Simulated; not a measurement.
# Band-structure calculation of ZnCu₂GeS₄ (part 2 of 2)

ZnCu₂GeS₄ (I-42m, 8 atoms in the cell); DFT, HSE06, plane waves, PAW, no spin polarisation; cutoff 420 eV, 4×4×4 k-mesh, fixed occupations. The structure derives from a Materials Project entry. The geometry comes from this level: r2SCAN.

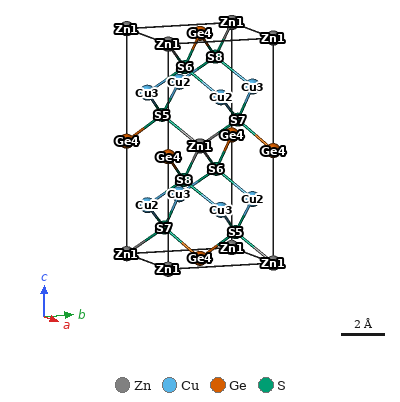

Figure 1. The structure as given in the input (ball-and-stick view of the cell 2 times as large as that of the calculation, set on its symmetry axes, seen slightly off an axis; atoms are numbered from 1 in the order of the input). An atom can appear more than once, as a periodic image.

```
hybrid outer 3: dexx = +3.003e-9 eV, tail = 1.90e-9 eV, Δε = 1.96e-4 eV (about 3.66e-5 eV left of the loop's levels), ΔF = 1.12e-4 eV/Å (tail 1.04e-4)
the search or the solves at the SCF's close seem to have found levels that the self-consistency loop had missed (the run counts 2). By its estimate they hold under 1e-12 electrons; where the run keeps them, the occupations were computed again with them
NSCF: frozen V_eff on 9 k-points
hybrid SCF converged: 3 outer / 17 inner (+5 warm-up), last move |dexx| = 3.00e-9 eV, tail = 1.90e-9 eV
Stability not checked: this state was not tested for a lower state beside it, because the functional holds exact exchange (a hybrid, or Hartree-Fock), whose exchange loop this test does not read (fock_operator; see scf.lower_state_search)
Free energy (F): -24477.837503 eV
Frozen-core exchange: fock
Harris-Foulkes:  -24477.837503 eV  (|F-HF|=2.15e-10)
Internal energy: -24477.837503 eV  (E = F + TS)
E sigma→0 (E₀):  -24477.837503 eV
Fermi energy:    7.547768 eV
--- Per-component energies (eV) ---
  E_band       = -1329.177297
  E_kinetic    = 1272.329639
  E_local      = -16268.922276  (includes V_loc(G=0)·N_el)
  E_nonlocal   = 1968.480774
  E_hartree    = 7168.594668
  E_xc         = -623.305089
  E_vxc        = -556.028226  (∫ρ·V_xc dr)
  E_exx        = -360.706103  (= α·E_x^exact, valence–valence)
  E_paw        = -9405.598797  (= ΣΔE_a)
  E_vpaw       = -1360.815192  (= ΣTr[D̂ρ^β])
  E_aug_tail   = 0.000436  (compensation charges beyond the density's cutoff)
  E_ewald      = -8228.162124
  E_core_change = -0.548633  (= ΣΔE_core)
  E_smearing   = -0.000000  (= −TS)
  E_closure    = 0.000002  (closes the sum)
  Σ components = -24477.837503   (vs F -24477.837503, Δ=-3.64e-12)
--- Forces (eV/Å), atoms counted from 1 ---
  atom   1  Zn     0.00000000     0.00000000    -0.00000000
  atom   2  Cu     0.00000000     0.00000000    -0.00000000
  atom   3  Cu     0.00000000    -0.00000000    -0.00000000
  atom   4  Ge     0.00000000    -0.00000000     0.00000000
  atom   5  S     -0.15843466    -0.15843466    -0.28378806
  atom   6  S     -0.15843466     0.15843466     0.28378806
  atom   7  S      0.15843466     0.15843466    -0.28378806
  atom   8  S      0.15843466    -0.15843466     0.28378806
  max |Σ_I F_I| component: 1.11e-16 eV/Å
--- Stress (GPa, compression-positive) ---
        1.268357      -0.000000       0.000000
       -0.000000       1.268357       0.000000
       -0.000000       0.000000       1.185047
  P = ⅓ Tr σ = 1.2406 GPa (12.406 kbar)
--- Band table (eV; the first three rows and the last of 13) ---
  k-point 0: bands = ["-109.3380", "-109.3380", "-65.1920", "-65.1920", "-65.1919", "-65.1919", "-65.1397", "-65.1397", "-21.1287", "-21.1287", "-21.1180", "-21.0783", "-21.0703", "-8.8094", "-6.8085", "-6.7514", "-6.7514", "-2.1291", "-1.2990", "-1.2847", "-1.2847", "-1.2133", "-1.0889", "1.2695", "1.5465", "2.2956", "2.4175", "2.4175", "2.8816", "3.2718", "3.2718", "3.4314", "4.1783", "4.1783", "4.8715", "4.9150", "4.9943", "4.9943", "5.0885", "5.2757", "5.3833", "7.2865", "7.5478", "7.5478", "9.1908", "10.5140", "12.1396", "12.5326", "12.5333", "12.5333"]
  k-point 1: bands = ["-109.3380", "-109.3380", "-65.1920", "-65.1920", "-65.1919", "-65.1919", "-65.1397", "-65.1397", "-21.1288", "-21.1287", "-21.1180", "-21.0783", "-21.0702", "-8.4747", "-7.0715", "-6.9249", "-6.8273", "-2.0008", "-1.3005", "-1.2956", "-1.2579", "-1.1899", "-1.0563", "1.1166", "1.3154", "1.9730", "2.4100", "2.8803", "2.9832", "3.1426", "3.3509", "3.4565", "3.7359", "3.9829", "4.9056", "4.9077", "5.0706", "5.1929", "5.7085", "5.7983", "6.0318", "6.2920", "6.5020", "7.3422", "10.0168", "11.6359", "12.2021", "12.4499", "12.7127", "13.4373"]
  k-point 2: bands = ["-109.3380", "-109.3380", "-65.1921", "-65.1921", "-65.1918", "-65.1918", "-65.1397", "-65.1397", "-21.1288", "-21.1288", "-21.1181", "-21.0783", "-21.0701", "-8.0614", "-7.1278", "-7.1188", "-7.0857", "-1.8784", "-1.3468", "-1.3001", "-1.2377", "-1.1712", "-1.1577", "0.5531", "0.7867", "1.8950", "2.5077", "3.1287", "3.2351", "3.3126", "3.3981", "3.8308", "3.8811", "4.0270", "4.8984", "4.9134", "5.2529", "5.3053", "5.5880", "5.8295", "5.9445", "6.8761", "6.9401", "7.1517", "9.3890", "11.1805", "11.7768", "13.0926", "13.5610", "13.8134"]
  k-point 12: bands = ["-109.3381", "-109.3380", "-65.1920", "-65.1920", "-65.1919", "-65.1919", "-65.1397", "-65.1396", "-21.1287", "-21.1287", "-21.1180", "-21.0783", "-21.0704", "-8.3741", "-7.5197", "-6.7659", "-6.7659", "-1.8964", "-1.3700", "-1.3008", "-1.3008", "-1.2352", "-1.0904", "1.5588", "1.7753", "2.2799", "2.4720", "2.4720", "3.2694", "3.2694", "3.3809", "3.4480", "4.5889", "4.6481", "4.6481", "4.9157", "5.0888", "5.2970", "5.3263", "5.3263", "5.7363", "5.8798", "6.6680", "6.6680", "10.1338", "10.6702", "10.6702", "10.8402", "11.6820", "12.6519"]
```

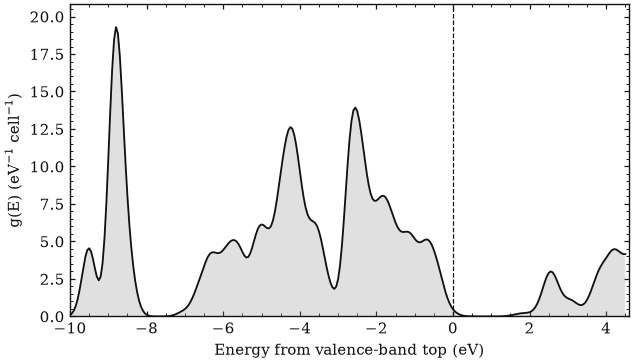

Figure 2. Density of states (the curve is built from the levels of the k mesh with Gaussians 0.4 eV wide, which also blur the band edges), with energies from the valence-band top. There is a gap of 1.64 eV on the k-point mesh. Small ripples come from the finite k-point mesh.

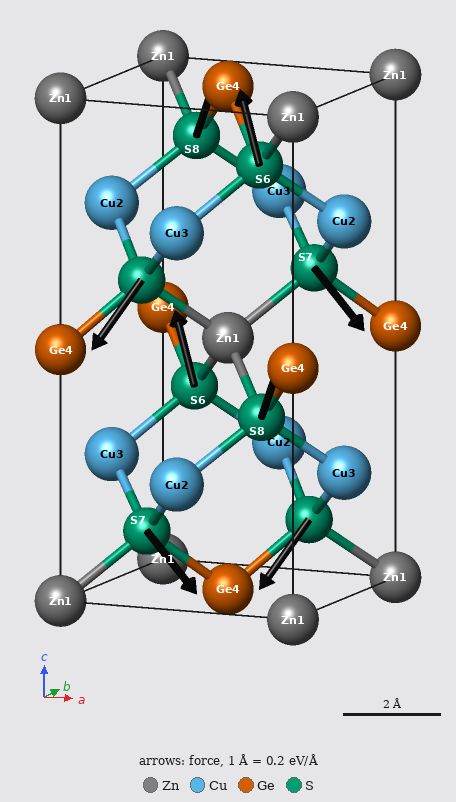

Figure 3. Forces on the atoms as black arrows (ball-and-stick view of the cell 2 times as large as that of the calculation, set on its symmetry axes, seen slightly off an axis; atoms are numbered from 1 in the order of the input). The largest act on all 4 S atoms (0.36 eV/Å). The geometry is not a stationary point of this energy.

This output came from the following input.

## The input
```yaml
crystal:
  lattice:
    - [-2.6401705159, 2.6401705159, 5.3133993625]
    - [2.6401705159, -2.6401705159, 5.3133993625]
    - [2.6401705159, 2.6401705159, -5.3133993625]
  atoms:
    - { symbol: Zn, position: [0.0, 0.0, 0.0] }
    - { symbol: Cu, position: [0.25, 0.75, 0.5] }
    - { symbol: Cu, position: [0.75, 0.25, 0.5] }
    - { symbol: Ge, position: [0.5, 0.5, 0.0] }
    - { symbol: S, position: [0.8691347066, 0.8691347066, 0.4843849272] }
    - { symbol: S, position: [0.1308652934, 0.6152502206, 0.0] }
    - { symbol: S, position: [0.3847497794, 0.3847497794, 0.5156150728] }
    - { symbol: S, position: [0.6152502206, 0.1308652934, 0.0] }
kpoints:
  mp_grid: { grid: [4, 4, 4] }
  band_path:
    path:
      - [0.0, 0.0, 0.0]
      - [0.0, 0.0, 0.5]
      - [0.25, 0.25, 0.25]
      - [0.0, 0.5, 0.0]
      - [0.5, 0.5, -0.5]
      - [0.3117247079, 0.6882752921, -0.3117247079]
      - [-0.3117247079, 0.3117247079, 0.3117247079]
      - [-0.1234494158, 0.1234494158, 0.5]
      - [0.5, 0.5, -0.1234494158]
    npoints: 1
hamiltonian:
  xc: hse06
scf:
  occupations: { method: fixed }
  n_extra_bands: 6
output:
  forces: true
  stress: true
  eigenvalues: true
```

Command:
```bash
dft run input.yaml --threads 4 --pin off --max-ram 5529MiB --backend cpu --events-out ev --progress --plain --runs-dir out
```

## Results in brief

| quantity | value |
| --- | --- |
| outcome | converged |
| space group (tolerance 0.01 Å) | I-42m (121) |
| electrons treated | 88 |
| free energy | −24477.8375 eV |
| Fermi energy | 7.548 eV |
| gap on the k-point mesh | 1.64 eV |
| pressure | 1.24 GPa |
| largest force (length of the vector) | 0.362 eV/Å |
| hardware | 4 threads of Arm Neoverse V1, 24 GiB of memory available, shared host |
| wall time | 3.3 min (CPU time 12 min) |
| peak memory | 3.3 GiB |

## Remarks

Warnings of the run: the exchange loop's threshold is looser than advised for the stress; the SCF threshold is looser than advised for the printed stress.
